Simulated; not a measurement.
**Zr4NO8: geometry relaxation (part 1 of 5)**

Zr4NO8 (slab, 26 atoms in the cell), computed with DFT PBE+D3(BJ), scalar-relativistic, plane waves, PAW, no spin polarisation.

The structure derives from an entry of the Crystallography Open Database. The input holds or restrains some coordinates. Forces given for the steps count only the free coordinates. It belongs to a series of runs on one base structure; here: 1 N2 a cell, upright, over a top O site.

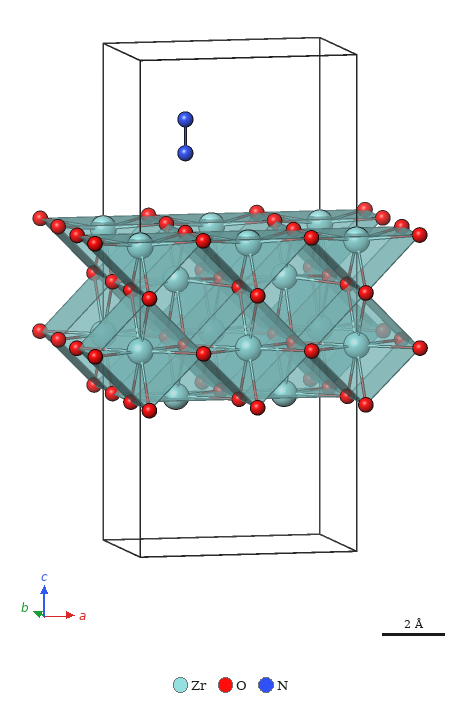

Figure 1. The starting structure (polyhedral view of the cell of the calculation, with the vacuum cut short, seen slightly off an axis; polyhedra are completed across the faces of the cell). An atom can appear more than once, as a periodic image.

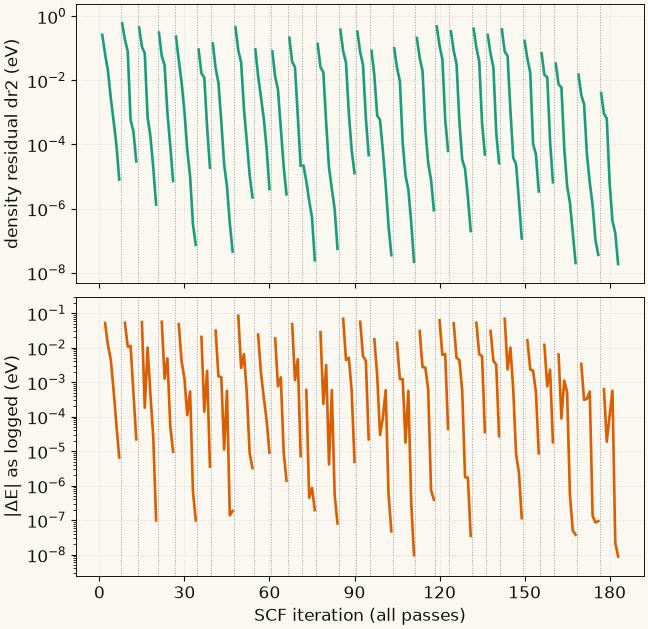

Figure 2. Convergence of the self-consistent field: density residual dr2 and size of the energy change against the SCF iteration. The dotted lines part the SCF passes of the relaxation: geometry steps, rejected trials and re-solves on a re-selected basis. The 28 passes take 5 to 8 iterations each, 183 in all.

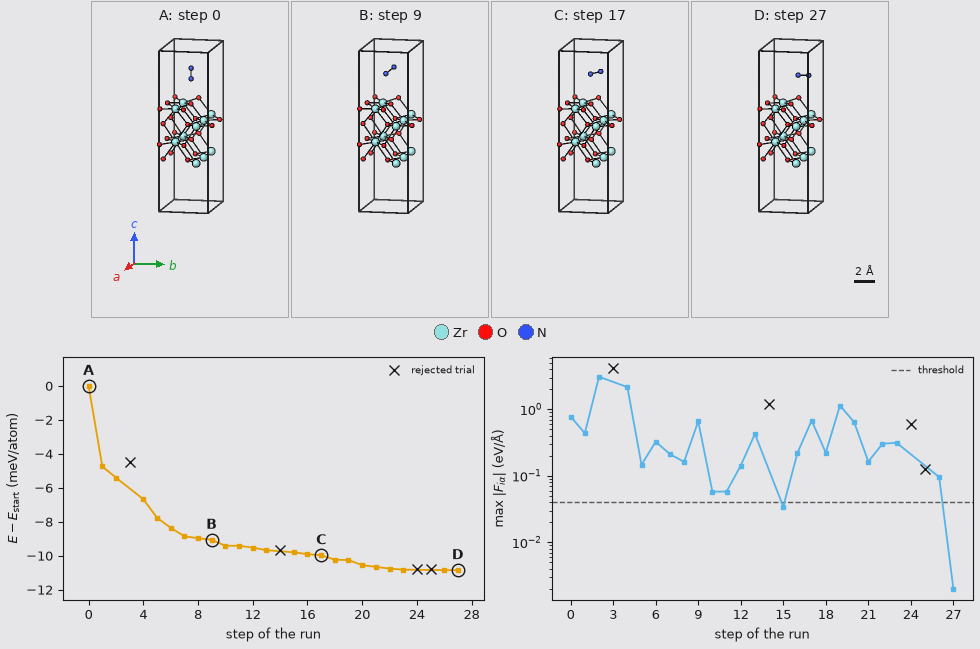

Figure 3. Frames of the restrained relaxation (ball-and-stick view of the cell of the calculation, with the vacuum cut short (origin shifted), seen slightly off an axis) above the curves, on which the letters mark them (the first geometry is step 0 here and step 1 in the log).

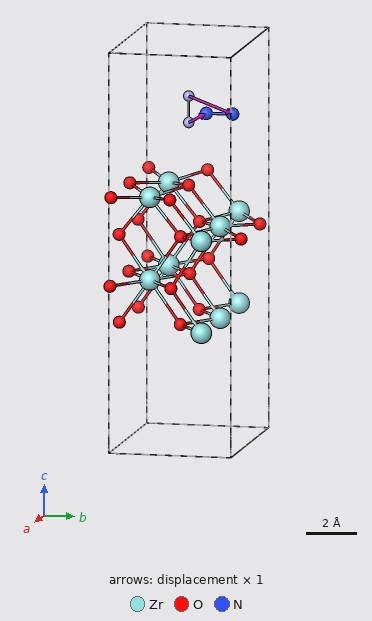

Figure 4. Start (faint) and end (solid) with the displacements as pink arrows, at true length (ball-and-stick view of the cell of the calculation, with the vacuum cut short (origin shifted), seen slightly off an axis). Over 27 geometry steps the energy falls by 10.8 meV per atom. Largest force component: 0.78 eV/Å at the start, 0.002 eV/Å at the end. The line search rejected the trial steps at points 3, 14, 24, 25 (counted from 0) and went back. The atom that moves furthest is N26 (1.96 Å). By element the largest moves are N 1.96 Å, O 0.01 Å. Zr stays in place. The lattice vectors keep their values. Among the contacts that change: O10–Zr14 2.376 → 2.371 Å. (Atoms are counted from 1 in the order of the input.)

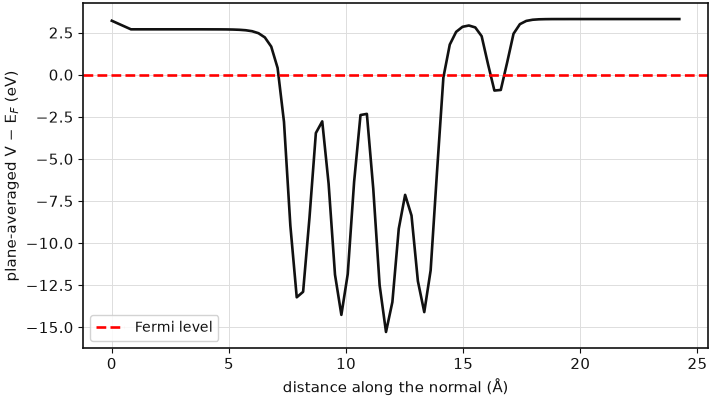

Figure 5. Plane average of the electrostatic potential energy of an electron across the cell, from the Fermi level. The vacuum level lies 3.31 eV above the Fermi level on the upper side and 2.70 eV on the lower.

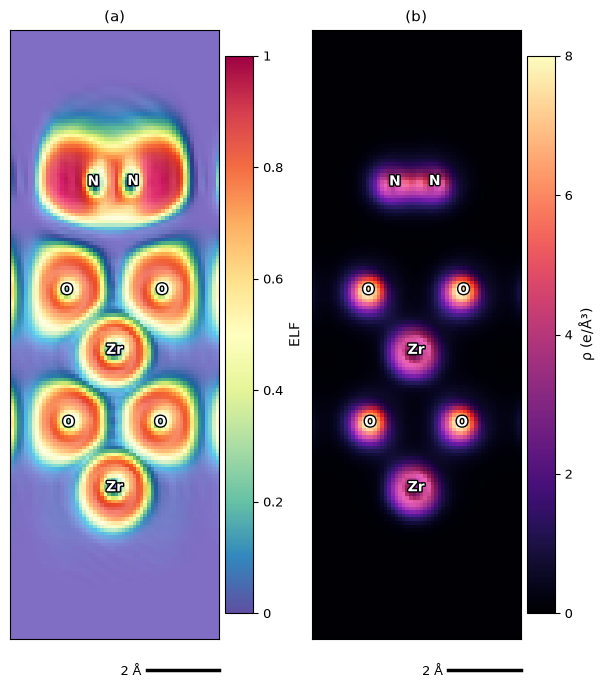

Figure 6. (a) electron localisation function; (b) valence electron density on the (100) plane of the calculation cell, a cut from vacuum to vacuum. N–N (1.10 Å): the density is about 4.5 e/Å³ at the midpoint; the ELF peaks at about 0.85 between the atoms (inside overlapping PAW spheres, so only a guide); a multiple bond by its length, whose ELF region spreads away from the axis. Zr–O (2.12 Å): ρ is about 0.67 e/Å³ halfway; the ELF peaks at about 0.80 in the valence shell of O, 0.6 Å from its nucleus, and drops to about 0.25 between the two atoms. Zr–O (2.20 Å): the density is about 0.54 e/Å³ at the midpoint; the ELF peaks at about 0.85 in the valence shell of O, 0.6 Å from its nucleus, and drops to about 0.20 between the two atoms. The density dies away to nearly zero in the vacuum. The strong features right at Zr lie inside the PAW spheres (semicore, d or f shells) and say nothing about bonding. Core electrons are frozen (PAW), so the fields are smoothed inside the atomic spheres.

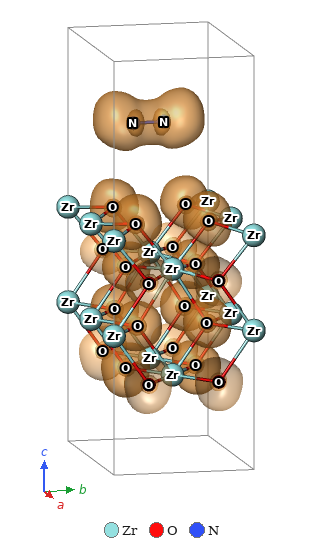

Figure 7. Isosurface of the electron localisation function at 0.65 (orange), seen slightly off an axis. Core shells and regions of very low density are left out. Sticks mark near contacts. Values along the shortest contacts: N–N (1.10 Å): the ELF peaks at about 0.85 between the atoms (inside overlapping PAW spheres, so only a guide) (a multiple bond by its length, whose ELF region spreads away from the axis). Zr–O (2.04 Å): the ELF peaks at about 0.80 in the valence shell of O, 0.6 Å from its nucleus, and drops to about 0.25 between the two atoms.

The input that produced these results follows, with the program's output.

## Input
```yaml
crystal:
  lattice:
    - [7.194902516, 0.0, 0.0]
    - [0.0, 5.087564359, 0.0]
    - [0.0, 0.0, 24.496176887]
  atoms:
    - { symbol: Zr, position: [0.25, 0.5, 0.3265815738] }
    - { symbol: Zr, position: [0.75, 0.5, 0.3265815738] }
    - { symbol: O, position: [0.5, 0.75, 0.3265815738] }
    - { symbol: O, position: [0.0, 0.75, 0.3265815738] }
    - { symbol: O, position: [0.5, 0.25, 0.3265815738] }
    - { symbol: O, position: [0.0, 0.25, 0.3265815738] }
    - { symbol: Zr, position: [0.5, 0.0, 0.4000104046] }
    - { symbol: Zr, position: [0.0, 0.0, 0.4000104046] }
    - { symbol: O, position: [0.75, 0.25, 0.4000104046] }
    - { symbol: O, position: [0.25, 0.25, 0.4000104046] }
    - { symbol: O, position: [0.75, 0.75, 0.4000104046] }
    - { symbol: O, position: [0.25, 0.75, 0.4000104046] }
    - { symbol: Zr, position: [0.75, 0.5, 0.4819196213] }
    - { symbol: Zr, position: [0.25, 0.5, 0.4819196213] }
    - { symbol: O, position: [0.0, 0.7480414758, 0.4751671883] }
    - { symbol: O, position: [0.5, 0.7480414758, 0.4751671883] }
    - { symbol: O, position: [0.0, 0.2519585242, 0.4751671883] }
    - { symbol: O, position: [0.5, 0.2519585242, 0.4751671883] }
    - { symbol: Zr, position: [0.0, 0.0, 0.5396918314] }
    - { symbol: Zr, position: [0.5, 0.0, 0.5396918314] }
    - { symbol: O, position: [0.25, 0.2413336479, 0.5498955098] }
    - { symbol: O, position: [0.75, 0.2413336479, 0.5498955098] }
    - { symbol: O, position: [0.25, 0.7586663521, 0.5498955098] }
    - { symbol: O, position: [0.75, 0.7586663521, 0.5498955098] }
    - { symbol: "N", position: [0.25, 0.2413336479, 0.6552180674] }
    - { symbol: "N", position: [0.25, 0.2413336479, 0.7001230338] }
basis:
  ecutwfc: 420
kpoints:
  mp_grid: { grid: [2, 3, 1] }
hamiltonian:
  xc: pbe
  dispersion: d3bj
scf:
  occupations: { method: gaussian, width: 0.05 }
output:
  forces: true
  eigenvalues: true
  write_density: true
  write_potential: true
  elf: true
  volumetric_format: npy
relax:
  adjacent_minimum: "off"
  f_tol: 0.04
  max_steps: 100
  constraints: [{ sites: [0, 1, 2, 3, 4, 5, 6, 7, 8, 9, 10, 11] }]
efield:
  axis: 3
  dipole_correction: true
  ramp_width: 0.04
```

Command:
```bash
dft run input.yaml --threads 4 --pin off --max-ram 10240MiB --backend cpu --events-out ev --progress --plain --runs-dir out
```

## Log
```
Engine: dft, x86_64-unknown-linux-gnu
Pseudopotentials: kind: paw
Pseudopotential: Zr, paw, valence charge 12, recommended cutoff 420 eV (normal), Zr.paw
Pseudopotential: O, paw, valence charge 6, recommended cutoff 420 eV (normal), O.paw
Pseudopotential: N, paw, valence charge 5, recommended cutoff 420 eV (normal), N.paw
Functional definition: PBE
  parameter kappa = 0.804
  parameter beta = 0.06672455060314922
  exchange = pbe_x(kappa = kappa, mu = beta*pi^2/3)
  correlation = pbe_c(beta = beta)
Crystal: 26 atoms, lattice volume = 896.671 Å³
Basis set: ecut = 420 eV, 17517 PW (Γ), exchange–correlation on 100×72×360 points (8 copies of the dense FFT grid, shifted against one another)
Bands: 127, of which v1, the nominal top of the filled ones, is band 101 counted from 1 (100 counted from 0)
Symmetry: 2 space group operations
Space group: Pm (ITA 6), of the structure as read, at distance tolerance 9.6e-5 Å
k-points: 4 of 6 (time reversal used)
Non-local potential: Zr, projectors of the file, l = 0: 3, l = 1: 2, l = 2: 2, l = 3: 2
Non-local potential: O, projectors of the file, l = 0: 2, l = 1: 2, l = 2: 1
Non-local potential: N, projectors of the file, l = 0: 2, l = 1: 2, l = 2: 1
PAW form: soft (Blöchl's): semilocal exchange-correlation on the pseudo side does not see the compensation charge
PAW one-centre angular grid: Zr, 590 points (default); XC on 64 Gauss nodes
PAW one-centre angular grid: O, 110 points (default); XC on 64 Gauss nodes
PAW one-centre angular grid: N, 110 points (default); XC on 64 Gauss nodes
Initial density: superposition of atomic densities (neutral atoms: chi_scale 0, normalization atom), corrected by the library's trained network
Initial wavefunctions: pseudopotential atomic-orbital guess
Functional: x = pbe(κ = 0.804, μ = 0.2195149727645171), c = pbe(β = 0.06672455060314922)
SCF iter   1: F=—  HF=-43355.786269 eV  |F-HF|=—  |Δ(HF+E_count)|=         —  Δρ=4.48e-3  dr2=2.62e-1  ethr=1.77e-3  p=-0.354 e·Å  D=-7.15e-2 V/Å  ΔV_dip=1.75 eV  dr2_dipole=3.53e-2  V_vac-E_F(+/−)=4.38/2.62 eV  ⟨swp⟩=7.2  Hψ=2270  notcnv=0  defer=1
efield: sawtooth ramp at fractional position 0.9934 (placed from the atoms, in the widest stretch of the axis that holds none; the zero of the levels goes with the place), width 0.0400; the density the first Hamiltonian is built on has a dipole p = -0.354 e·Å; the dipole correction subtracts the counter field D = -7.15e-2 V/Å, which shifts the + side's vacuum level by +1.75 eV against the − side's; the planar-averaged density in the ramp window peaks in size at 2.0e-5 e/Å³
preconditioner: auto → Resta (q_TF=auto, 2.128 Å⁻¹)  ε∞=2.9  [insulator: Δε(μ)=1.879 eV  Ē_g=10.446 eV  σ=0.050 eV  W_gap=1.00  n_scr=134 (ndim 8)  ℏωp=14.6 eV  f_vac=0.622  D(μ)=0.00/eV (n_scr^D=0)  ε∞_Penn≈2.9  vacuum switching on, ρ_ref=7.9e-3 e/Å³]
SCF iter   2: F=—  HF=-43355.733987 eV  |F-HF|=—  |Δ(HF+E_count)|=   5.23e-2  Δρ=2.77e-3  dr2=6.60e-2  ethr=1.30e-4  p=-0.225 e·Å  D=-4.55e-2 V/Å  ΔV_dip=1.11 eV  dr2_dipole=4.13e-3  V_vac-E_F(+/−)=3.70/2.59 eV  ⟨swp⟩=2.0  Hψ=882  notcnv=0  defer=86
SCF iter   3: F=—  HF=-43355.722001 eV  |F-HF|=—  |Δ(HF+E_count)|=   1.20e-2  Δρ=1.28e-3  dr2=2.02e-2  ethr=3.27e-5  p=-0.172 e·Å  D=-3.46e-2 V/Å  ΔV_dip=0.85 eV  dr2_dipole=6.95e-4  V_vac-E_F(+/−)=3.51/2.66 eV  ⟨swp⟩=2.5  Hψ=888  notcnv=0  defer=81
SCF iter   4: F=—  HF=-43355.717330 eV  |F-HF|=—  |Δ(HF+E_count)|=   4.67e-3  Δρ=4.53e-4  dr2=2.90e-3  ethr=1.00e-5  p=-0.140 e·Å  D=-2.83e-2 V/Å  ΔV_dip=0.69 eV  dr2_dipole=5.42e-4  V_vac-E_F(+/−)=3.37/2.67 eV  ⟨swp⟩=2.8  Hψ=726  notcnv=0  defer=81
SCF iter   5: F=—  HF=-43355.716731 eV  |F-HF|=—  |Δ(HF+E_count)|=   5.99e-4  Δρ=2.25e-4  dr2=5.48e-4  ethr=1.44e-6  p=-0.111 e·Å  D=-2.23e-2 V/Å  ΔV_dip=0.55 eV  dr2_dipole=6.48e-7  V_vac-E_F(+/−)=3.27/2.72 eV  ⟨swp⟩=2.5  Hψ=874  notcnv=0  defer=79
SCF iter   6: F=—  HF=-43355.716674 eV  |F-HF|=—  |Δ(HF+E_count)|=   5.66e-5  Δρ=1.12e-4  dr2=9.60e-5  ethr=2.71e-7  p=-0.108 e·Å  D=-2.18e-2 V/Å  ΔV_dip=0.53 eV  dr2_dipole=2.21e-7  V_vac-E_F(+/−)=3.27/2.73 eV  ⟨swp⟩=2.0  Hψ=699  notcnv=0  defer=79
SCF iter   7: F=-43355.716685 eV  HF=-43355.716681 eV  |F-HF|=4.18e-6  |Δ(HF+E_count)|=   6.54e-6  Δρ=3.16e-5  dr2=8.05e-6  ethr=1.98e-8  p=-0.108 e·Å  D=-2.17e-2 V/Å  ΔV_dip=0.53 eV  dr2_dipole=6.27e-8  V_vac-E_F(+/−)=3.27/2.73 eV  ⟨swp⟩=23.8  Hψ=5758  notcnv=0
SCF 1 converged in 7 iterations: F = -43355.716685 eV  dr2 = 8.05e-6
  greatest PAW one-centre occupation: 0.995 electrons in one spin orbital (limit 2), on the Zr atom at site 19 (counted from 0), in its partial waves of l = 0
relax step   1: F+E_penalty+E_count = -43355.71668515 eV  Δ(F+E_penalty+E_count) = +0.000e0 eV  max|allowed force component| = 7.787e-1 eV/Å  Δτ_max = 0.0000 Å  (7 SCF iters, dr2 threshold 4.00e-5 eV, accepted)
Initial density: handed on by an earlier stage of this run
Initial wavefunctions: those handed on with the density
iter 1 solved again at ethr=2.91e-4 eV; its pass at ethr=3.10e-3 eV (dr2=5.88e-1 eV) is discarded
SCF iter   1: F=—  HF=-43355.915537 eV  |F-HF|=—  |Δ(HF+E_count)|=         —  Δρ=1.63e-2  dr2=6.05e-1  ethr=2.91e-4  p=-0.108 e·Å  D=-2.17e-2 V/Å  ΔV_dip=0.53 eV  dr2_dipole=2.40e-4  V_vac-E_F(+/−)=3.23/2.70 eV  ⟨swp⟩=2.0  Hψ=1792  notcnv=0  defer=40
efield: sawtooth ramp at fractional position 0.9934 (handed on by an earlier solve), width 0.0400; the density the first Hamiltonian is built on has a dipole p = -0.108 e·Å; the dipole correction subtracts the counter field D = -2.17e-2 V/Å, which shifts the + side's vacuum level by +0.53 eV against the − side's; the planar-averaged density in the ramp window peaks in size at 5.6e-6 e/Å³
preconditioner: auto → Resta (q_TF=auto, 2.128 Å⁻¹)  ε∞=3.0  [insulator: Δε(μ)=1.734 eV  Ē_g=10.153 eV  σ=0.050 eV  W_gap=1.00  n_scr=134 (ndim 8)  ℏωp=14.5 eV  f_vac=0.622  D(μ)=0.00/eV (n_scr^D=0)  ε∞_Penn≈3.0  vacuum switching on, ρ_ref=7.5e-3 e/Å³]
SCF iter   2: F=—  HF=-43355.862548 eV  |F-HF|=—  |Δ(HF+E_count)|=   5.30e-2  Δρ=8.10e-3  dr2=1.86e-1  ethr=2.91e-4  p=-0.136 e·Å  D=-2.75e-2 V/Å  ΔV_dip=0.67 eV  dr2_dipole=1.69e-3  V_vac-E_F(+/−)=3.37/2.69 eV  ⟨swp⟩=3.0  Hψ=737  notcnv=0  defer=40
SCF iter   3: F=—  HF=-43355.851715 eV  |F-HF|=—  |Δ(HF+E_count)|=   1.08e-2  Δρ=4.36e-3  dr2=7.99e-2  ethr=9.21e-5  p=-0.080 e·Å  D=-1.61e-2 V/Å  ΔV_dip=0.39 eV  dr2_dipole=1.17e-3  V_vac-E_F(+/−)=3.17/2.78 eV  ⟨swp⟩=2.2  Hψ=731  notcnv=0  defer=44
SCF iter   4: F=—  HF=-43355.840432 eV  |F-HF|=—  |Δ(HF+E_count)|=   1.13e-2  Δρ=3.67e-4  dr2=5.84e-4  ethr=3.95e-5  p=-0.097 e·Å  D=-1.96e-2 V/Å  ΔV_dip=0.48 eV  dr2_dipole=1.25e-5  V_vac-E_F(+/−)=3.24/2.75 eV  ⟨swp⟩=2.0  Hψ=886  notcnv=0  defer=61
SCF iter   5: F=—  HF=-43355.839917 eV  |F-HF|=—  |Δ(HF+E_count)|=   5.15e-4  Δρ=1.72e-4  dr2=2.52e-4  ethr=2.89e-7  p=-0.094 e·Å  D=-1.90e-2 V/Å  ΔV_dip=0.46 eV  dr2_dipole=1.73e-5  V_vac-E_F(+/−)=3.22/2.76 eV  ⟨swp⟩=2.0  Hψ=701  notcnv=0  defer=61
SCF iter   6: F=-43355.839880 eV  HF=-43355.839895 eV  |F-HF|=1.46e-5  |Δ(HF+E_count)|=   2.21e-5  Δρ=6.39e-5  dr2=2.96e-5  ethr=1.88e-8  p=-0.096 e·Å  D=-1.93e-2 V/Å  ΔV_dip=0.47 eV  dr2_dipole=1.35e-7  V_vac-E_F(+/−)=3.23/2.75 eV  ⟨swp⟩=20.2  Hψ=5268  notcnv=0
SCF 2 converged in 6 iterations: F = -43355.839880 eV  dr2 = 2.96e-5
relax step   2: F+E_penalty+E_count = -43355.83988012 eV  Δ(F+E_penalty+E_count) = -1.232e-1 eV  max|allowed force component| = 4.362e-1 eV/Å  Δτ_max = 0.1979 Å  (6 SCF iters, dr2 threshold 3.79e-5 eV, accepted)
[... from here on the SCF iterations and repeated set-up lines of each step are left out, up to the last step ...]
SCF 3 converged in 7 iterations: F = -43355.857016 eV  dr2 = 1.33e-6
relax step   3: F+E_penalty+E_count = -43355.85701592 eV  Δ(F+E_penalty+E_count) = -1.714e-2 eV  max|allowed force component| = 3.089e0 eV/Å  Δτ_max = 0.1950 Å  (7 SCF iters, dr2 threshold 1.19e-5 eV, accepted)
SCF 4 converged in 6 iterations: F = -43355.833116 eV  dr2 = 7.26e-6
relax step   4: F+E_penalty+E_count = -43355.83311614 eV  Δ(F+E_penalty+E_count) = +2.390e-2 eV  max|allowed force component| = 4.242e0 eV/Å  Δτ_max = 0.1951 Å  (6 SCF iters, dr2 threshold 1.00e-4 eV, rejected (line search))
SCF 5 converged in 8 iterations: F = -43355.890014 eV  dr2 = 7.35e-8
```

The PBE+D3(BJ) relaxation behind this (26 atoms in its input) needed 3.7 min (wall time) on 4 threads of AMD EPYC 9R45 (Zen 5), with a peak memory of 2.1 GiB. The host was shared, so the time is rough. The program was a development build.
